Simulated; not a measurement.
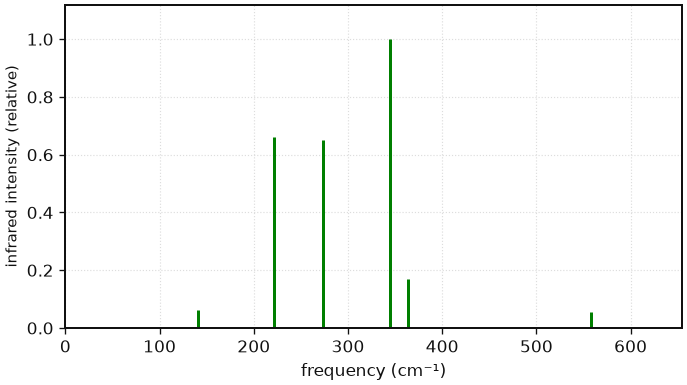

The figure shows the infrared spectrum of the zone-centre phonons for MgZn₂O₃, space group P-3m1 (No. 164). The spectrum is scaled to its strongest line. These are zero-field (TO) frequencies; inactive modes don't show.

Structure:
```yaml
crystal:
  lattice:
    - [3.00881, 0.00000, 0.00000]
    - [-1.50441, 2.60571, 0.00000]
    - [0.00000, 0.00000, 7.33422]
  atoms:
    - { symbol: Mg, position: [0.00000, 0.00000, 0.00000] }
    - { symbol: Zn, position: [0.33333, 0.66667, 0.66823] }
    - { symbol: Zn, position: [0.66667, 0.33333, 0.33177] }
    - { symbol: O, position: [0.33333, 0.66667, 0.16174] }
    - { symbol: O, position: [0.66667, 0.33333, 0.83826] }
    - { symbol: O, position: [0.00000, 0.00000, 0.50000] }
```

How it was computed, with an electronic-structure code: perturbation theory at the zone centre of a relaxed insulator, optical modes (intensities summed over a level), dielectric tensors and Born charges, a negative frequency is imaginary, spin-unpolarised plane waves. Level: PBEsol.

- periodic directions: 3
- potentials: PAW
- wave cutoff: 420 eV
- k mesh: 9×9×4

### Which are the strongest infrared lines?

The strongest infrared line is at 345.1 cm⁻¹, followed by 221.4 (66 % of it), 273.7 (65 % of it) and 364.2 (17 % of it).

Run time: the PBEsol phonon run behind this took 2.2 min on 4 threads of Arm Neoverse V1, with a peak memory of 1.2 GiB. Command: `dft run input.yaml --threads 4 --pin off --max-ram 6451MiB --backend cpu --events-out ev --progress --plain --runs-dir out`. The host was shared, so the time is rough. The program was a development build.
